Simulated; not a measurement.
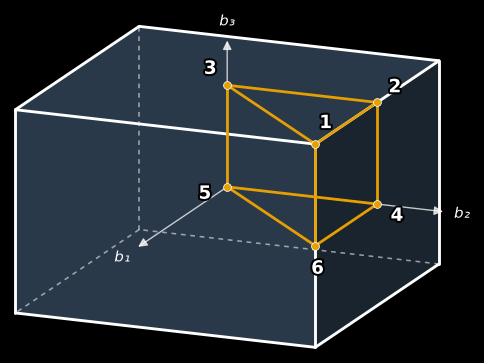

For ZrS, coordinates from a relaxation with DFT PBE, scalar-relativistic, plane waves, PAW: the first Brillouin zone of a primitive tetragonal lattice (tP; extended symbol tP1) is drawn with its special points numbered. Geometry calculated from the standardised cell; symmetry tolerance 0.002 Å.

a = 3.607 Å, b = 3.607 Å, c = 5.530 Å, α = 90.00°, β = 90.00°, γ = 90.00°.

Labels and path follow the convention of Hinuma et al. (2017), as computed by seekpath; the arrows show the directions of the reciprocal primitive vectors b₁, b₂, b₃, in which coordinates are given.

Question: Give the label and coordinates of each numbered point.

Answer:
```json
{"no.": "1", "label": "A", "coordinates": "(1/2, 1/2, 1/2)"}
{"no.": "2", "label": "R", "coordinates": "(0, 1/2, 1/2)"}
{"no.": "3", "label": "Z", "coordinates": "(0, 0, 1/2)"}
{"no.": "4", "label": "X", "coordinates": "(0, 1/2, 0)"}
{"no.": "5", "label": "Γ", "coordinates": "(0, 0, 0)"}
{"no.": "6", "label": "M", "coordinates": "(1/2, 1/2, 0)"}
```

The PBE cell relaxation behind this (4 atoms in its input) took 2 min of wall time on one thread (processor not recorded). The program was a development build.
